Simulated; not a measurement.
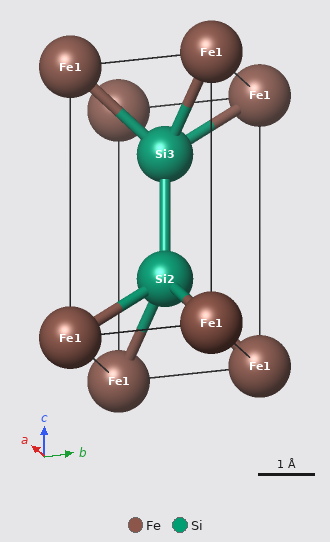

Figure 1. The structure as given in the input (ball-and-stick view of the cell of the calculation, seen at an oblique angle; atoms are numbered from 1 in the order of the input). Near neighbours in the crystal (not all of them lie inside the picture): Fe has 8 Si at 2.35 Å; Si has 4 Fe at 2.35 Å and 1 Si at 2.36 Å.

**Run report: FeSi2, single-point calculation**

System: FeSi2 (3 atoms in the cell).
Method: DFT, LDA, PAW with the program's default frozen-core files, scalar-relativistic, spin-polarised.

The structure derives from an entry of the Crystallography Open Database. It belongs to a series of runs on one base structure; here: collinear moments, PAW files. Figures and captions count atoms from 1; the log counts them from 0 in places.

**Input**
```yaml
crystal:
  lattice:
    - [2.684, 0.0, 0.0]
    - [0.0, 2.684, 0.0]
    - [0.0, 0.0, 5.128]
  atoms:
    - { symbol: Fe, position: [0.0, 0.0, 0.0], spin: 3.0 }
    - { symbol: Si, position: [0.5, 0.5, 0.27] }
    - { symbol: Si, position: [0.5, 0.5, 0.73] }
magnetization:
  spin_polarized: true
kpoints:
  mp_grid: { grid: [9, 9, 5] }
scf:
  occupations: { method: fermi_dirac, width: 0.03 }
  lower_state_search: "off"
hamiltonian:
  xc: lda
  pseudopotentials: { kind: paw }
output:
  forces: true
  stress: true
  eigenvalues: true
```

Command:
```bash
dft run input.yaml --threads 2 --pin off --max-ram 4096MiB --backend cpu --events-out ev --progress --plain --runs-dir out
```

**What the program printed**
```
Engine: dft, x86_64-unknown-linux-gnu
Pseudopotentials: kind: paw
Pseudopotential: Fe, paw, valence charge 16, recommended cutoff 420 eV (normal), Fe.paw
Pseudopotential: Si, paw, valence charge 4, recommended cutoff 420 eV (normal), Si.paw
Functional definition: SPW92
  exchange = slater_x
  correlation = pw_c
Crystal: 3 atoms, lattice volume = 36.941 Å³
Basis set: ecut = 420 eV, 741 PW (Γ)
Bands: 18, of which v1, the nominal top of the filled ones, is band 12 counted from 1 (11 counted from 0)
Symmetry: 16 space group operations
Space group: P4/mmm (ITA 123), of the structure as read, at distance tolerance 3.3e-5 Å
Magnetic group: BNS 123.339 (UNI 999), of the structure as read, at distance tolerance 3.3e-5 Å
k-points: 45 of 405
Non-local potential: Fe, projectors of the file, l = 0: 3, l = 1: 2, l = 2: 3, l = 3: 1
Non-local potential: Si, projectors of the file, l = 0: 2, l = 1: 2, l = 2: 2
PAW form: soft (Blöchl's): semilocal exchange-correlation on the pseudo side does not see the compensation charge
PAW frozen core: Fe, regenerated for the run's functional, and the local potential with it (the file was generated under x = pbe(κ = 0.804, μ = 0.2195149727645171), c = pbe(β = 0.06672455060314922))
PAW frozen core: Si, regenerated for the run's functional, and the local potential with it (the file was generated under x = pbe(κ = 0.804, μ = 0.2195149727645171), c = pbe(β = 0.06672455060314922))
PAW one-centre angular grid: Fe, 590 points (default); XC on 64 Gauss nodes
PAW one-centre angular grid: Si, 110 points (default); XC on 64 Gauss nodes
Initial density: superposition of atomic densities (chi_scale 0.1, normalization cell)
Starting moments: Σ|m| = 3 μB on 1 of 3 sites
Initial wavefunctions: pseudopotential atomic-orbital guess
Functional: x = slater, c = lda
SCF iter   1: F=—  HF=-5639.508421 eV  |F-HF|=—  |Δ(HF+E_count)|=         —  Δρ=1.50e-1 (↑6.50e-2 ↓1.50e-1)  dr2=1.00e1  dr2_m=3.60e0  M=0.952 μB ∫|m|=1.304 μB  β_m=0.30  ethr=3.10e-3  ⟨swp⟩=6.1  Hψ=8421  notcnv=0
preconditioner: auto → none  [insulator: Δε(μ)=0.109 eV  Ē_g=9.565 eV  σ=0.030 eV  W_gap=0.64  n_scr=8 (ndim 8)  ℏωp=24.4 eV  f_vac=0.000  D(μ)=0.56/eV (n_scr^D=2)  ε∞_Penn≈7.5]
SCF iter   2: F=—  HF=-5641.322541 eV  |F-HF|=—  |Δ(HF+E_count)|=    1.81e0  Δρ=2.37e-1 (↑2.37e-1 ↓6.51e-2)  dr2=3.54e1  dr2_m=2.82e0  M=1.292 μB ∫|m|=1.710 μB  β_m=0.30  ethr=3.10e-3  ⟨swp⟩=3.4  Hψ=4230  notcnv=0  defer=134
SCF iter   3: F=—  HF=-5638.128440 eV  |F-HF|=—  |Δ(HF+E_count)|=    3.19e0  Δρ=9.32e-2 (↑8.35e-2 ↓9.32e-2)  dr2=4.79e-1  dr2_m=2.58e0  M=1.158 μB ∫|m|=1.631 μB  β_m=0.30  ethr=3.10e-3  ⟨swp⟩=3.1  Hψ=4218  notcnv=0  defer=97
Mixer restart at iter 3: flushing history
spin-set hold released at iteration 3 (the charge has settled, or the pull on large starting moments outlasts its swing): the magnetisation degrees of freedom join the quasi-Newton model from the next iteration; the mixer history was flushed
SCF iter   4: F=—  HF=-5638.359808 eV  |F-HF|=—  |Δ(HF+E_count)|=   2.31e-1  Δρ=9.39e-2 (↑9.39e-2 ↓4.36e-2)  dr2=1.00e0  dr2_m=1.55e0  M=1.077 μB ∫|m|=1.577 μB  β_m=0.54  ethr=2.00e-3  ⟨swp⟩=2.3  Hψ=2806  notcnv=0  defer=124
SCF iter   5: F=—  HF=-5639.801884 eV  |F-HF|=—  |Δ(HF+E_count)|=    1.44e0  Δρ=1.48e-1 (↑2.94e-2 ↓1.48e-1)  dr2=1.28e1  dr2_m=1.31e0  M=0.731 μB ∫|m|=1.010 μB  β_m=0.18  ethr=2.00e-3  ⟨swp⟩=3.7  Hψ=3936  notcnv=0  defer=120  recentre
SCF iter   6: F=—  HF=-5638.550543 eV  |F-HF|=—  |Δ(HF+E_count)|=    1.25e0  Δρ=6.60e-2 (↑6.60e-2 ↓5.37e-2)  dr2=6.39e-2  dr2_m=1.19e0  M=0.588 μB ∫|m|=1.039 μB  β_m=0.08  ethr=2.00e-3  ⟨swp⟩=2.9  Hψ=4009  notcnv=0  defer=118
SCF iter   7: F=—  HF=-5638.780201 eV  |F-HF|=—  |Δ(HF+E_count)|=   2.30e-1  Δρ=4.22e-2 (↑4.22e-2 ↓4.07e-2)  dr2=1.44e-1  dr2_m=5.63e-1  M=0.331 μB ∫|m|=0.695 μB  β_m=0.70  ethr=2.66e-4  ⟨swp⟩=3.1  Hψ=3880  notcnv=0  defer=120
SCF iter   8: F=—  HF=-5638.868391 eV  |F-HF|=—  |Δ(HF+E_count)|=   8.82e-2  Δρ=1.37e-2 (↑9.25e-3 ↓1.37e-2)  dr2=3.50e-2  dr2_m=3.33e-2  M=0.010 μB ∫|m|=0.071 μB  β_m=0.71  ethr=2.66e-4  ⟨swp⟩=3.2  Hψ=3238  notcnv=0  defer=120
SCF iter   9: F=—  HF=-5638.878864 eV  |F-HF|=—  |Δ(HF+E_count)|=   1.05e-2  Δρ=4.15e-3 (↑4.15e-3 ↓2.74e-3)  dr2=3.12e-3  dr2_m=2.42e-3  M=0.090 μB ∫|m|=0.143 μB  β_m=0.72  ethr=1.46e-4  ⟨swp⟩=2.7  Hψ=3099  notcnv=0  defer=100
SCF iter  10: F=—  HF=-5638.878990 eV  |F-HF|=—  |Δ(HF+E_count)|=   1.26e-4  Δρ=2.68e-3 (↑2.68e-3 ↓2.16e-3)  dr2=1.61e-4  dr2_m=1.91e-3  M=0.091 μB ∫|m|=0.130 μB  β_m=0.80  ethr=1.30e-5  ⟨swp⟩=2.0  Hψ=2502  notcnv=0  defer=100
SCF iter  11: F=—  HF=-5638.879840 eV  |F-HF|=—  |Δ(HF+E_count)|=   8.50e-4  Δρ=1.25e-3 (↑1.25e-3 ↓1.14e-3)  dr2=5.48e-5  dr2_m=4.67e-4  M=0.059 μB ∫|m|=0.078 μB  β_m=0.74  ethr=6.69e-7  ⟨swp⟩=2.2  Hψ=2671  notcnv=0  defer=100
SCF iter  12: F=—  HF=-5638.880034 eV  |F-HF|=—  |Δ(HF+E_count)|=   1.94e-4  Δρ=9.73e-4 (↑9.10e-4 ↓9.73e-4)  dr2=4.14e-5  dr2_m=2.84e-4  M=0.047 μB ∫|m|=0.061 μB  β_m=0.87  ethr=2.28e-7  ⟨swp⟩=2.4  Hψ=2323  notcnv=0  defer=100
SCF iter  13: F=—  HF=-5638.880406 eV  |F-HF|=—  |Δ(HF+E_count)|=   3.72e-4  Δρ=4.18e-4 (↑4.18e-4 ↓1.12e-4)  dr2=5.28e-5  dr2_m=1.63e-5  M=0.009 μB ∫|m|=0.012 μB  β_m=0.91  ethr=1.72e-7  ⟨swp⟩=2.6  Hψ=2793  notcnv=0  defer=100
SCF iter  14: F=—  HF=-5638.880405 eV  |F-HF|=—  |Δ(HF+E_count)|=   1.27e-6  Δρ=5.48e-4 (↑1.92e-4 ↓5.48e-4)  dr2=1.47e-4  dr2_m=1.70e-5  M=0.012 μB ∫|m|=0.015 μB  β_m=0.64  ethr=1.72e-7  ⟨swp⟩=2.4  Hψ=2534  notcnv=0  defer=100  recentre
SCF iter  15: F=—  HF=-5638.880416 eV  |F-HF|=—  |Δ(HF+E_count)|=   1.08e-5  Δρ=1.30e-4 (↑1.30e-4 ↓5.83e-5)  dr2=8.97e-6  dr2_m=9.08e-7  M=0.002 μB ∫|m|=0.002 μB  β_m=0.61  ethr=1.72e-7  ⟨swp⟩=1.8  Hψ=2100  notcnv=0  defer=100
SCF iter  16: F=—  HF=-5638.880415 eV  |F-HF|=—  |Δ(HF+E_count)|=   8.59e-8  Δρ=3.14e-5 (↑3.14e-5 ↓1.26e-5)  dr2=4.80e-7  dr2_m=7.01e-8  M=0.001 μB ∫|m|=0.001 μB  β_m=0.67  ethr=3.74e-8  ⟨swp⟩=1.5  Hψ=1671  notcnv=0  defer=100
iter 17 did not close the SCF: its close was put off for a magnetic moment that had not settled (scf_convergence_deferred on its scf_iter line)
SCF iter  17: F=-5638.880415 eV  HF=-5638.880415 eV  |F-HF|=7.05e-9  |Δ(HF+E_count)|=   3.03e-8  Δρ=3.98e-6 (↑3.98e-6 ↓2.20e-6)  dr2=7.85e-9  dr2_m=9.94e-10  M=0.000 μB ∫|m|=0.000 μB  β_m=0.67  ethr=4.17e-10  ⟨swp⟩=8.4  Hψ=7512  notcnv=0
SCF iter  18: F=-5638.880415 eV  HF=-5638.880415 eV  |F-HF|=3.30e-10  |Δ(HF+E_count)|=  3.73e-11  Δρ=5.06e-7 (↑5.06e-7 ↓4.28e-7)  dr2=3.93e-10  dr2_m=2.11e-11  M=0.000 μB ∫|m|=0.000 μB  ethr=3.27e-11  ⟨swp⟩=2.0  Hψ=4490  notcnv=0
WARN: the starting moments were not kept: the SCF closed with an absolute magnetisation of 3.7e-6 μB, where they sum to 3 μB in size (1 site). That is at most 0.1 of that sum. Measured as dr2_m measures the in/out step, that magnetisation stands 3.5e-12 eV from none, at or under the dr2_threshold of 1.0e-7 eV: it is no larger than a step whose dr2_m would equal this threshold. The system may hold no moment; this SCF shows only that its start led to no more than that. To try another start: raise the starting moments (crystal.atoms[].spin, magnetization.per_species, magnetization.initial_magnetization, or on a non-collinear deck that types none of these the spinor_matrix: blocks that start its atoms; where the total moment is fixed, keep their sum and leave initial_magnetization as it is; typed ones take the place of any that the run laid by itself, positive ones on a crystal's lanthanoids without a Hubbard term where scf.initial_density.shell_occupations: [] is typed) or, if the notice of its spin-set hold's release reads "site moments contracting" or "site moments show no strong build", lengthen the hold (scf.mixing.spin_hold: { on: { confirm: 4 } }). Each may lead to a state that holds a moment. A second SCF, from the converged charge density, with the starting moments and any scf.initial_density.shell_occupations laid on it anew, would have followed, and was not run: the deck does not ask for one (magnetization.retry_lost_moments is false, the default). To let it run, set magnetization.retry_lost_moments: true and run the deck again, where that key's refused combinations let it; where memory then withholds it, that run's warning says so.
SCF 1 converged in 18 iterations: F = -5638.880415 eV  dr2 = 3.93e-10
  greatest PAW one-centre occupation: 1.002 electrons in one spin orbital (limit 2), on the Fe atom at site 0 (counted from 0), in its partial waves of l = 1
```

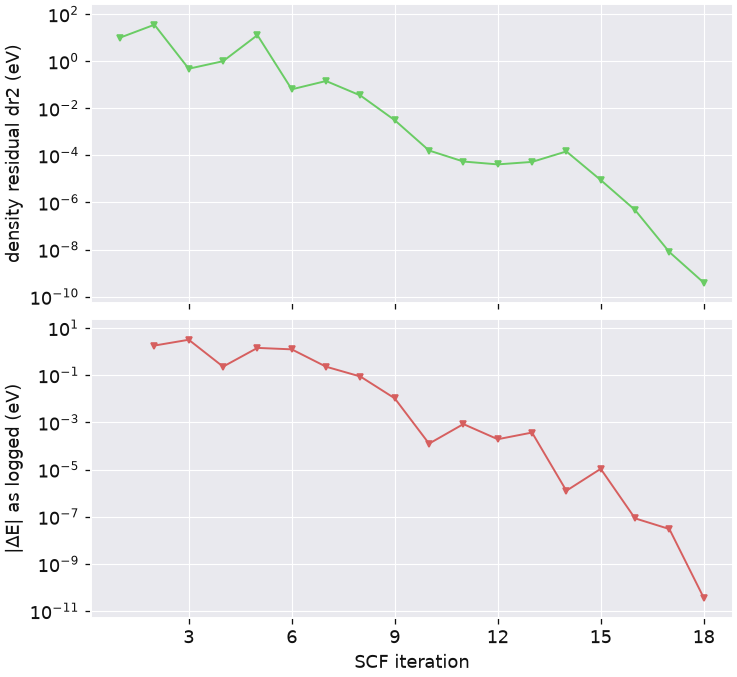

Figure 2. Convergence of the self-consistent field: density residual dr2 and size of the energy change against the SCF iteration. The residual falls unevenly and jumps up by a factor of two or more 5 times on the way down.

```
SCF converged after 18 iterations
Magnetization: 0.0000 μB (12.0000 up, 12.0000 down)
Absolute magnetization: 0.0000 μB (∫|ρ↑−ρ↓|, with the PAW one-centre terms)
Spin contamination: 0.0000 ħ² per cell (⟨S²⟩ above its minimum at these occupations)
Per-site moments (μB) at R_I (Å): [(8.57331460149897e-7, 0.9690620106118083), (3.069697186233935e-7, 0.9690620106118083), (3.069697186484864e-7, 0.9690620106118083)]
Free energy (F): -5638.880415 eV
Harris-Foulkes:  -5638.880415 eV  (|F-HF|=3.30e-10)
Internal energy: -5638.876282 eV  (E = F + TS)
E sigma→0 (E₀):  -5638.878349 eV
Entropy (-TS):   -0.004133 eV (-1.378 meV/atom)
Fermi energy:    14.044105 eV
--- Per-component energies (eV) ---
  E_band       = -226.420008
  E_kinetic    = 448.768818
  E_local      = -3531.799849  (includes V_loc(G=0)·N_el)
  E_nonlocal   = 269.110374
  E_hartree    = 1571.771493
  E_xc         = -232.965971
  E_vxc        = -254.078352  (∫ρ·V_xc dr)
  E_paw        = -2276.227930  (= ΣΔE_a)
  E_vpaw       = -301.966232  (= ΣTr[D̂ρ^β])
  E_aug_tail   = 0.000790  (compensation charges beyond the density's cutoff)
  E_ewald      = -1888.104205
  E_core_change = 0.570197  (= ΣΔE_core)
  E_smearing   = -0.004133  (= −TS)
  E_closure    = 0.000000  (closes the sum)
  Σ components = -5638.880415   (vs F -5638.880415, Δ=0.00e0)
--- Forces (eV/Å), atoms counted from 1 ---
  atom   1  Fe    -0.00000000     0.00000000     0.00000000
  atom   2  Si    -0.00000000     0.00000000     0.11969688
  atom   3  Si    -0.00000000     0.00000000    -0.11969688
  max |Σ_I F_I| component: 1.39e-17 eV/Å
--- Stress (GPa, compression-positive) ---
       -5.338364       0.000000       0.000000
        0.000000      -5.338364       0.000000
        0.000000       0.000000      -7.096894
  P = ⅓ Tr σ = -5.9245 GPa (-59.245 kbar)
--- Band table (eV; the first three rows and the last of 90) ---
  k-point 0 ↑: bands = ["-72.2707", "-38.7846", "-38.7846", "-38.6518", "0.1633", "4.9060", "6.1510", "10.4284", "12.4108", "12.5374", "12.5374", "13.4297", "18.6027", "18.6027", "20.4778", "21.3093", "22.1422", "22.2328"]
  k-point 1 ↑: bands = ["-72.2707", "-38.7846", "-38.7846", "-38.6518", "0.3843", "3.6066", "7.6703", "10.4344", "12.3149", "12.5221", "12.5221", "13.4298", "18.6431", "18.8503", "18.8503", "20.9335", "22.4429", "22.4429"]
  k-point 2 ↑: bands = ["-72.2707", "-38.7846", "-38.7846", "-38.6518", "1.0258", "2.1844", "9.5016", "10.4442", "11.9235", "12.4977", "12.4977", "13.4301", "16.8095", "19.4855", "19.4855", "20.5636", "21.0996", "21.0996"]
  k-point 44 ↓: bands = ["-72.2456", "-38.9045", "-38.9042", "-38.6224", "6.4407", "8.0126", "8.9209", "10.2697", "10.3664", "10.7065", "12.4227", "13.9969", "14.1899", "14.7877", "16.4568", "16.8002", "18.1773", "18.4822"]
```

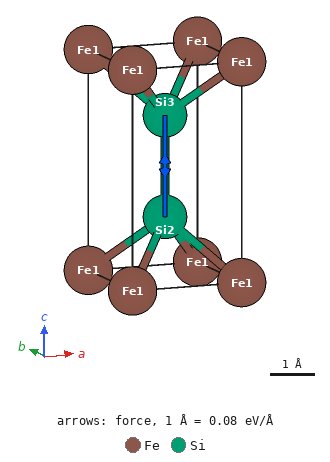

Figure 3. Forces on the atoms as blue arrows (ball-and-stick view of the cell of the calculation, seen slightly off an axis; atoms are numbered from 1 in the order of the input). The largest act on Si2, Si3 (0.12 eV/Å). The geometry is not a stationary point of this energy.

**Results in brief**

| quantity | value |
| --- | --- |
| outcome | converged |
| space group (tolerance 0.01 Å) | P4/mmm (123) |
| electrons treated | 24 |
| free energy | −5638.8804 eV |
| Fermi energy | 14.044 eV |
| net moment of the cell | 0.00 μB |
| integrated absolute moment | 0.00 μB |
| pressure | −5.92 GPa |
| largest force (length of the vector) | 0.120 eV/Å |
| hardware | 2 threads of AMD EPYC (Zen 5), 16 GiB of memory available, shared host |
| wall time | 1.8 s (CPU time 2.7 s) |
| peak memory | 0.38 GiB |

**Remarks**

The program warns: some starting moments were not kept. The cell is under a tension of 5.9 GPa at this level, so it is not at its equilibrium volume.
